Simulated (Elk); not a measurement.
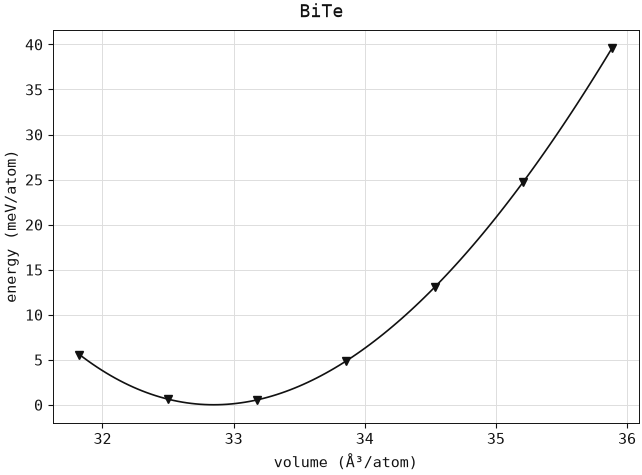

Plotted: energy against volume for BiTe, space group Fm-3m (No. 225).

Structure:
```cif
data_structure
_symmetry_space_group_name_H-M 'P 1'
_symmetry_Int_Tables_number 1
_cell_length_a 4.5750
_cell_length_b 4.5750
_cell_length_c 4.5750
_cell_angle_alpha 60.000
_cell_angle_beta 60.000
_cell_angle_gamma 60.000
_cell_volume 67.71
loop_
_atom_site_label
_atom_site_type_symbol
_atom_site_fract_x
_atom_site_fract_y
_atom_site_fract_z
_atom_site_occupancy
Bi1 Bi 0.00000 0.00000 0.00000 1
Te1 Te 0.50000 0.50000 0.50000 1
```

Method: all-electron LAPW DFT, no spin polarisation; energies at scaled volumes of the given cell, shape and fractions fixed, counted from the fit's minimum, third-order Birch-Murnaghan fit (Elk 11.2.3 (patched build)). Level: PBEsol.

```csv
setting,value
k mesh,7×7×7
occupations,Fermi–Dirac
smearing width,0.05 eV
potentials,APW+lo converged
program settings,rgkmax 10
```

This calculation gives: equilibrium volume 32.85 Å³/atom and bulk modulus 52.9 GPa.

Now Bi is replaced by In on all its sites, which gives InTe in the same structure. The second calculation uses k mesh 8×8×8. Predict the effect.

The equilibrium volume falls from 32.85 to 29.32 Å³/atom (−11 %) and the bulk modulus falls from 52.9 to 48.0 GPa (−9.3 %).

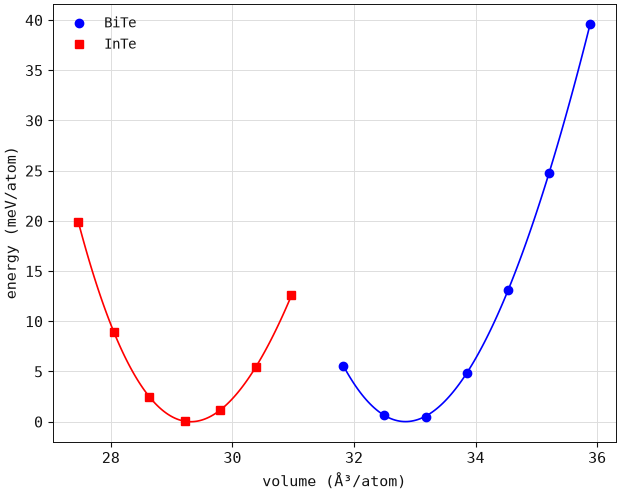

The two results together.

For BiTe, limits of the calculation: spin-orbit coupling left out, heavy elements.

V0 and the bulk modulus come from third-order Birch–Murnaghan fits.

Of two timed runs behind this (PBEsol equation of state; inputs of 2 atoms), the shorter took 4.3 min of wall time and the longer 4.6 min, on 2 threads of Arm Neoverse V1 or Arm Neoverse V2. Launch command: `OMP_NUM_THREADS=2 elk`. The hosts were shared with other jobs, which can slow a run.
